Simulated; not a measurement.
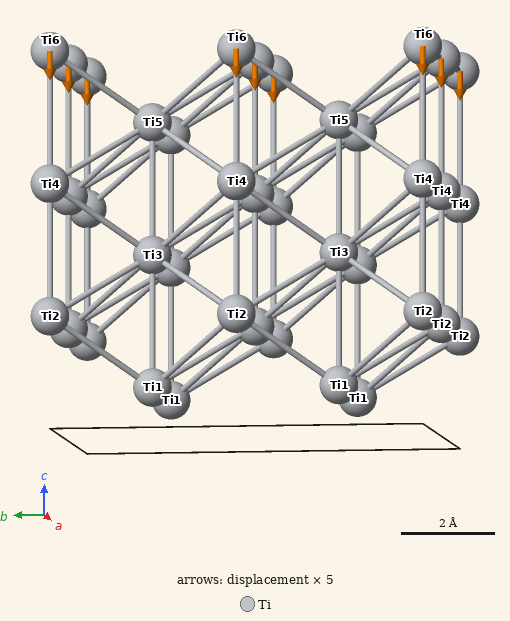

A constrained relaxation of a slab of composition Ti (cut from the Fm-3m phase). The starting structure is drawn; orange arrows show the displacements, 5 times their true length.

Style: ball-and-stick. Shown: the 2 × 2 repeat of the cell, outlined in the plane, without the vacuum, from a free direction.

Case: clean slab, lower half held. The slab is the (1 1 0) face of Ti. 3 atoms are held fixed.

Computed with an electronic-structure code, DFT PBEsol, scalar-relativistic, plane waves, PAW. Settings: plane-wave cutoff 420 eV; k-point mesh 10 × 7 × 1; occupations gaussian; smearing width 0.1 eV; no spin polarisation; dipole correction; atoms relaxed in a fixed cell; force threshold 0.03 eV/Å; at most 70 steps.

What did the optimiser do to the structure, and how much energy did it gain?

The atom that moves furthest is Ti6 (0.13 Å along the normal (−c)). The cell doesn't change. Near-neighbour distances that change, for instance: Ti4–Ti6 2.868 → 2.734 Å, Ti5–Ti6 2.868 → 2.812 Å, Ti3–Ti5 2.868 → 2.856 Å. Over 3 geometry steps the energy falls by 44.1 meV per cell of the calculation. Largest force component left free by the constraints: 0.65 eV/Å at the start, 0.021 eV/Å at the end. Cost: 39 s on 2 threads of Intel(R) Xeon(R) Platinum 8488C (Sapphire Rapids), with other jobs on the host, peak memory 0.65 GiB.
